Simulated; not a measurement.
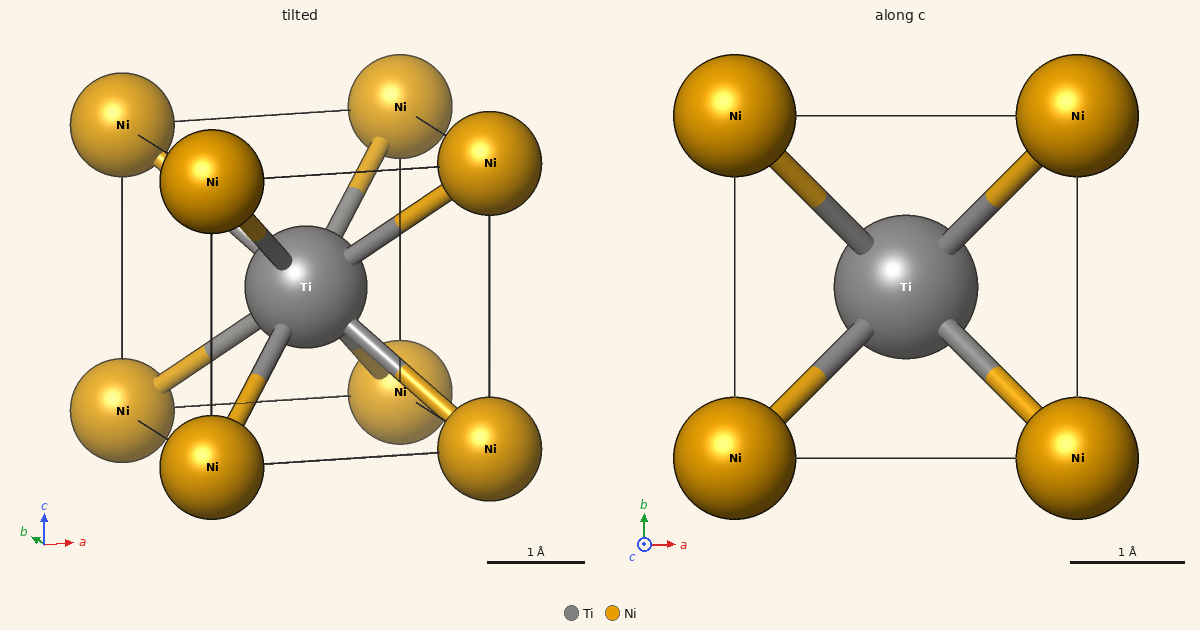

A ball-and-stick rendering, viewed slightly off an axis and along the c axis. Lines trace the edges of the conventional unit cell. Cell: a = 3.01 Å, b = 3.01 Å, c = 3.01 Å, α = 90.00°, β = 90.00°, γ = 90.00°.

The initial geometry was a structure listed in the Materials Project. Earlier steps of the study may have refined or changed the cell and positions. A calculation with the program used it as input.

Question: Characterise what is shown.

Answer: Its composition is TiNi. Symmetry: Pm-3m (No. 221), primitive cubic lattice. This arrangement goes by the name caesium chloride (CsCl, B2) type. One cell contains 1 Ti, 1 Ni, 2 atoms in all. Each Ti has eight Ni in a cubic arrangement at about 2.6 Å. Ni is coordinated by eight Ti in a cubic arrangement at about 2.6 Å. Some metal-metal contacts may not be counted. The bonds build a three-dimensional framework.

Results below were computed with DFT PBEsol, scalar-relativistic, plane waves, PAW; the settings were plane waves up to 420 eV, Brillouin-zone sampling on a 14×14×14 mesh, Gaussian smearing of 0.1 eV, no spin polarisation (a spin-restricted run, not always the ground state).

Question: Is the electronic structure metallic or gapped?

Answer: No gap: in this calculation bands cross the Fermi level.

Question: Predict the Bader charges.

Answer: Ti +1.18 e; Ni -1.18 e.

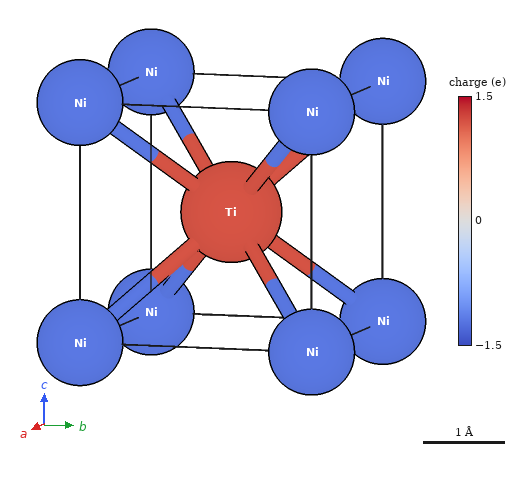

The atoms coloured by those charges. The run's cell of 2 atoms is drawn.

Question: Does this geometry sit at a stationary point of the energy?

Answer: No. All forces vanish to within 0.01 eV/Å. The pressure is -6.6 GPa, so the cell would contract.

Cost: the PBEsol single point behind this (2 atoms in its input) took 18 s of wall time on one thread of Arm Neoverse V2, with a peak memory of 0.37 GiB. Command: `dft run input.yaml --threads 1 --pin off --max-ram 2560MiB --backend cpu --events-out ev --progress --plain --runs-dir out`. The host was shared, and the program was a development build.
